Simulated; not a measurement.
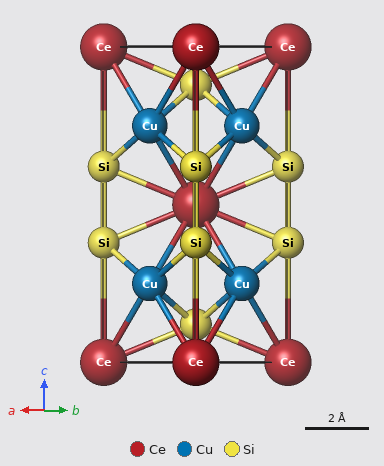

The structure above is drawn in ball-and-stick style and viewed along [110]. Lines trace the edges of the conventional unit cell.

The lattice constants are a = 4.138 Å, b = 4.138 Å, c = 10.020 Å, α = 90.00°, β = 90.00°, γ = 90.00°.

The composition is CeCu2Si2.

Question: Identify the Bravais lattice.

Answer: Body-centred tetragonal.

Question: Give the coordination environment of Ce.

Answer: Each Ce has ten Si and eight Cu (about 3.2 to 3.8 Å to Si, 3.2 Å to Cu).

Question: How do the bonded atoms link up through the crystal?

Answer: The bonds build a three-dimensional framework.

Note that this is a measured structure from the Crystallography Open Database, scaled to 103.4 % of the listed volume, and that it hasn't been relaxed. A calculation with the program used it as input.

At this level of theory the cell isn't at rest (stretched, at -4 GPa), so its distances can differ from those at equilibrium, the more so the softer the solid.

Time and hardware: the run behind this (5 atoms in its input) took 3.1 min of wall time on one thread (processor not recorded). The program was a development build.
